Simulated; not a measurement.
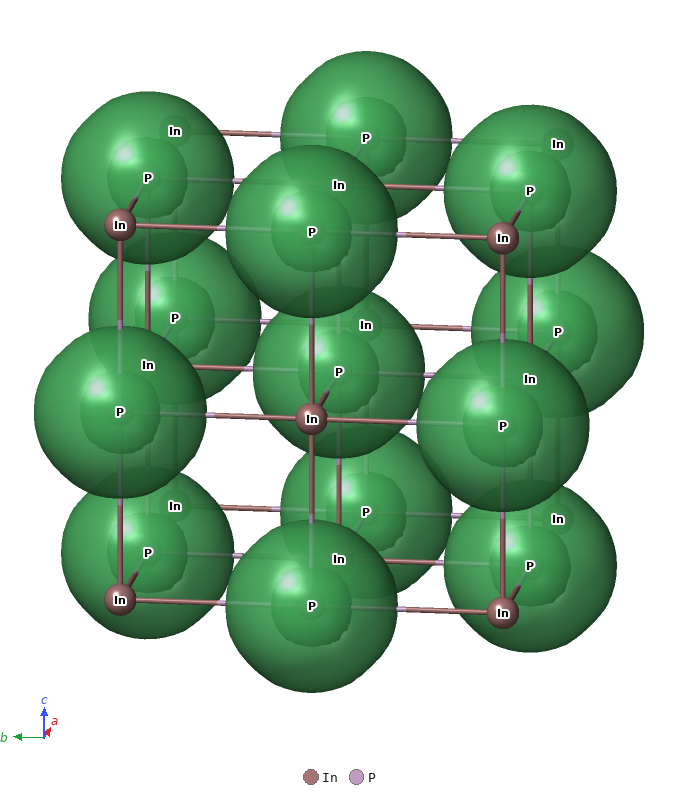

*InP. Isosurface of the ELF at 0.65 (green), seen at an oblique angle. Core shells and regions of very low density are left out. Sticks mark near contacts.*

Space group Fm-3m; changed on purpose from its base cell (strain +0.030 along x and y, +0.030 along z, atoms carried along); computed pressure about −5 GPa in this cell.

Method: DFT PBE, scalar-relativistic, plane waves, PAW.

In a PAW calculation such maps are meaningful between the atoms, not at the nuclei.

> Where are the electrons localised?

The ELF exceeds this value in four regions wrapped around P (the valence shell of each), counted in one cell of 8 atoms. Regions shared between cells count once. Profiles from the grid: In–P (2.85 Å): the ELF peaks at about 0.85 in the valence shell of P, 0.9 Å from its nucleus, and drops to about 0.20 between the two atoms.

> Does the calculation make it a metal, or give it a gap?

It has no gap at the Fermi level in this calculation.

The PBE single point behind this (2 atoms in its input) took 14 s of wall time on 2 threads of Intel Xeon at 2.5 GHz (Skylake/Cascade Lake), with a peak memory of 0.42 GiB. The host was shared, so the time is rough. The program was a development build.
